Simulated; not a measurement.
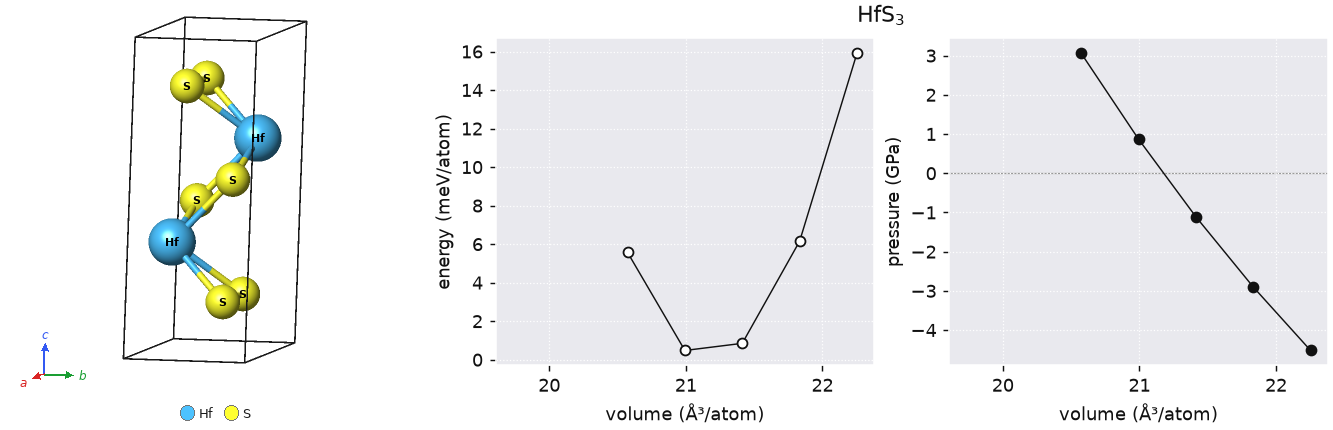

The plot gives the computed energy and pressure against volume for HfS₃, space group P2_1/m (No. 11). The conventional cell is drawn beside the plot.

Cell as given: a = 5.134 Å, b = 3.599 Å, c = 9.169 Å, α = 90.00°, β = 97.56°, γ = 90.00°; 8 atoms.

Computed with an electronic-structure code: plane-wave DFT, no spin polarisation; energies at scaled volumes of the given cell, shape and fractions fixed, counted from the fit's minimum, third-order Birch-Murnaghan fit. Level: r2SCAN.

k mesh 5×7×3; occupations Fermi–Dirac; smearing width 0.05 eV; potentials built-in PAW; wave cutoff 500 eV; density cutoff 2000 eV.

The points at volume 19.73 Å³/atom and 20.15 Å³/atom are left out of the plot. What values does the calculation give there?

```
volume (Å³/atom)  energy (meV/atom)  pressure (GPa)
           19.73              34.53            8.16
           20.15              16.71            5.48
```

Caveats: the atomic fractions, and in a volume scan the shape, are frozen while scaling, which makes layered, chain and framework solids too stiff.

The r2SCAN equation of state behind this (8 atoms in its input) took 87 s on 4 threads of Arm Neoverse V1. The host was shared, so the time is rough. The program was a development build.
